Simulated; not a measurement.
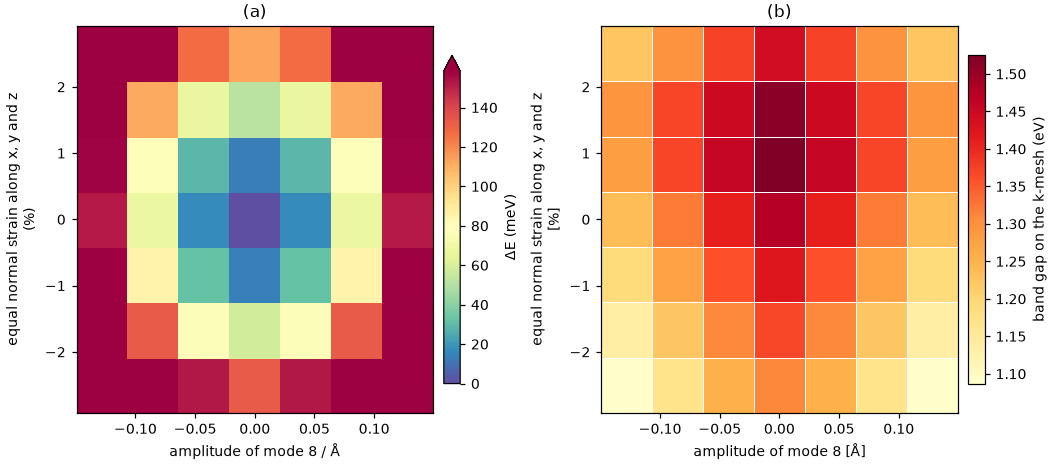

AlGaP₂ (P-4m2, No. 115; 4 atoms in the cell). The energy is mapped over a normal mode and a strain (zone-centre modes of the 4-atom cell of this scan) (x along [1 0 0], y along [0 1 0], z along [0 0 1] of the conventional cell). First axis: amplitude of mode 8 (346 cm⁻¹), largest displacement in the unstrained cell. Second axis: equal normal strain along x, y and z. Nothing is relaxed (the pattern is fixed in fractional coordinates). Grid: 7 × 7 points; 28 points were computed and 21 follow by symmetry. Points are written as (first, second). Energies: meV per cell, counted from the lowest grid point. Computed with DFT PBEsol, scalar-relativistic, plane waves, PAW. Settings: cutoff 420 eV, k-mesh 8×8×6 in the order of the run's cell vectors, gaussian smearing 0.05 eV, no spin polarisation.

Panel (a) is the energy and panel (b) the computed band gap on the k-mesh on the same grid.

Drawn: one coloured cell a grid point, one colour for all values above the top of the scale.

How does the band gap on the k-mesh vary over the map, and what is it at the lowest grid point?

Answer. It runs from 1.09 eV at (−0.128 Å, −2.50 %) to 1.52 eV at (0.000 Å, 0.83 %). At the lowest grid point, (0.000 Å, 0.00 %), it is 1.48 eV.

PAW datasets: the set soft_1.

Timing: the run behind this (4 atoms in its input) needed 17 min on one thread of Arm Neoverse N1. The command was `dft run input.yaml --threads 1 --pin off --max-ram 2048MiB --backend cpu --events-out ev --progress --plain --runs-dir out`. The host was shared, so the time is rough. The program was a development build.
